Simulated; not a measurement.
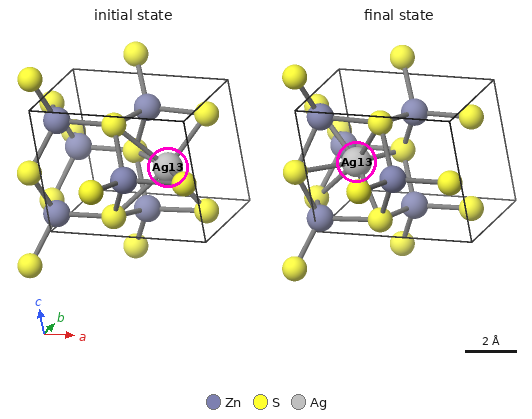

The two relaxed end points of a path for a defect cell of composition Zn6AgS6 (cell charge +1) (13 atoms in the cell). The picture is a ball-and-stick view of the simulation cell (origin moved), seen slightly off an axis. The moving atom is ringed, with any periodic copies. Bonds to atoms that aren't drawn are left out.

Computed with DFT PBE, scalar-relativistic, plane waves, PAW.

Input file:
```yaml
crystal:
  lattice:
    - [0.0, 0.0, 6.3046430652]
    - [-1.0e-10, -6.658119241, 0.0]
    - [5.7661004042, 3.3290596205, 0.0]
  atoms:
    - { symbol: Zn, position: [-0.0076554074, 0.3576711157, 0.3576737576] }
    - { symbol: Zn, position: [-0.0076569347, 0.6423299187, 1.0000031869] }
    - { symbol: Zn, position: [-0.0076637527, 1.0000005727, 0.6423323724] }
    - { symbol: Zn, position: [0.5043578857, 0.6714571767, 0.6714540214] }
    - { symbol: Zn, position: [0.5043584438, 0.9999993957, 0.3285456287] }
    - { symbol: Zn, position: [0.5043579586, 0.3285429562, 0.9999962144] }
    - { symbol: S, position: [0.3775859668, 0.3422780664, 0.3422773545] }
    - { symbol: S, position: [0.377584976, 0.6577214934, 0.9999992319] }
    - { symbol: S, position: [0.3775814793, 0.9999999363, 0.6577195579] }
    - { symbol: S, position: [0.8718841762, 0.6769842846, 0.6769849853] }
    - { symbol: S, position: [0.8718851731, 1.0000000637, 0.3230151715] }
    - { symbol: S, position: [0.8718843027, 0.3230156064, 1.0000007681] }
    - { symbol: Ag, position: [0.1764979449, 6.459e-07, 2.638e-06] }
total_charge: 1
basis:
  ecutwfc: 420
  xc_grid: 2
kpoints:
  mp_grid: { grid: [2, 2, 2], shift: [0.0, 0.0, 0.0] }
hamiltonian:
  xc: pbe
scf:
  occupations: { method: gaussian, width: 0.02 }
output:
  forces: true
neb:
  images: 5
  f_tol: 0.05
  max_iterations: 70
  order_check: false
  final_atoms:
    - { symbol: Zn, position: [0.0043584438, 0.3285456287, 0.328546233] }
    - { symbol: Zn, position: [0.0043578857, 0.6714540214, 0.9999968446] }
    - { symbol: Zn, position: [0.0043579586, 0.9999962144, 0.6714532582] }
    - { symbol: Zn, position: [0.4923362473, 0.6423323724, 0.6423317996] }
    - { symbol: Zn, position: [0.4923430653, 1.0000031869, 0.3576732683] }
    - { symbol: Zn, position: [0.4923445926, 0.3576737576, 1.0000026418] }
    - { symbol: S, position: [0.3718851731, 0.3230151715, 0.3230151077] }
    - { symbol: S, position: [0.3718841762, 0.6769849853, 1.0000007007] }
    - { symbol: S, position: [0.3718843027, 1.0000007681, 0.6769851617] }
    - { symbol: S, position: [0.8775814793, 0.6577195579, 0.6577196216] }
    - { symbol: S, position: [0.877584976, 0.9999992319, 0.3422777386] }
    - { symbol: S, position: [0.8775859668, 0.3422773545, 0.999999288] }
    - { symbol: Ag, position: [-0.3235020551, 2.638e-06, 1.9921e-06] }
```

Command:
```bash
dft run input.yaml --threads 4 --pin off --max-ram 10240MiB --backend cpu --events-out ev --progress --plain --runs-dir out
```

Question: What barrier does the band find between them, and by what path?

Answer: The two ends have the same energy, and the highest point, image 3, lies 0.80 eV above the start. The Ag atom travels furthest, 3.15 Å from end to end, along −a, on a straight line. At the highest image its nearest neighbour (S) is 2.37 Å away, against 2.61 Å at the start, and the surrounding atoms stand up to 0.20 Å off the mean of their end positions. The band is converged.

Energies of the converged images:

```tsv
image	path (Å)	E (eV)
0	0.00	0.000
1	0.55	0.257
2	1.11	0.648
3	1.66	0.804
4	2.21	0.655
5	2.76	0.261
6	3.31	0.000
```

The geometry at the top of the path:

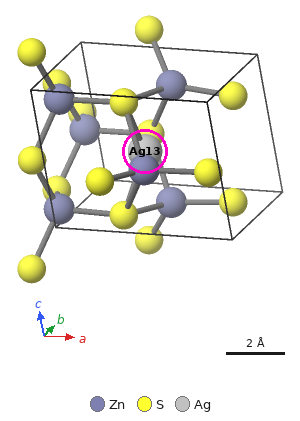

Limits of the set-up: the periodic images lie only 6.3 Å apart, so the values are limited by the cell's size; the cell is charged, on a uniform background, and energies carry no finite-size correction.

Cost: 51 s on 4 threads of Intel(R) Xeon(R) 6975P-C (Granite Rapids) (shared host), peak memory 1.4 GiB.
